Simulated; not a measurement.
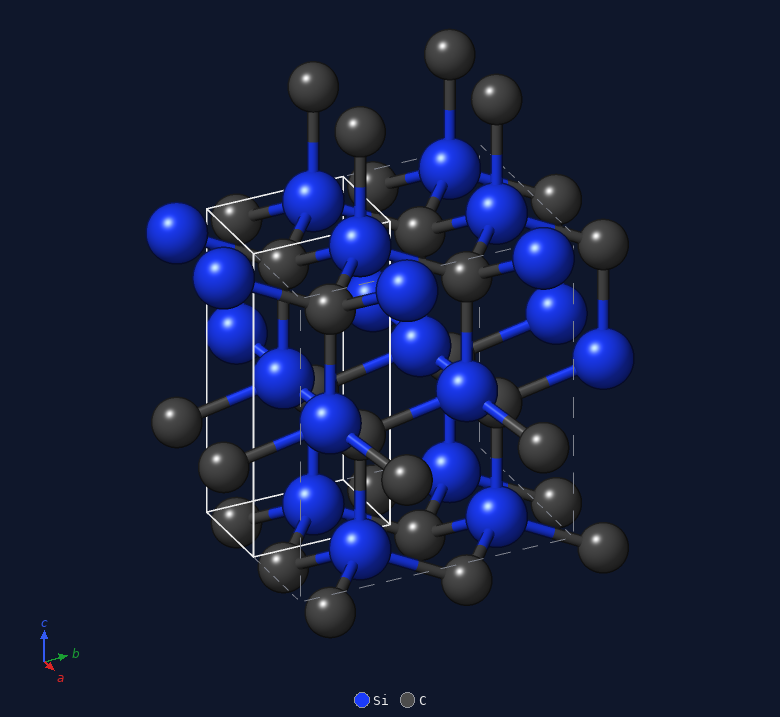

The compound is SiC (space group P6_3mc, No. 186), taken as the geometry relaxed with the program, DFT PBEsol, scalar-relativistic, plane waves, PAW.

Bonds are taken as C–Si below 2.1 Å. The graph is simplified in the usual way: terminal and isolated atoms are pruned, two-connected atoms become edges.

### What kind of net remains, and which atoms are its nodes?

A uninodal 4-connected, three-periodic net: Si and C are 4-connected nodes.

### Does the net have a name?

It is the lon net, known from lonsdaleite, wurtzite and tridymite.

### Is the net interpenetrated?

It is a single net, without interpenetration.

### Give the point symbol of each node (shortest cycle at each angle).

Si and C: 6⁶.

### Give the first five terms of the coordination sequence (nodes one, two, three … edges away).

Si and C: 4, 12, 25, 44, 67.

A run of the PBEsol cell relaxation behind this (4 atoms in its input) took 16 s of wall time on one thread of AMD EPYC 7R43 (Zen 3), with a peak memory of 0.4 GiB. The host was shared, and the program was a development build.
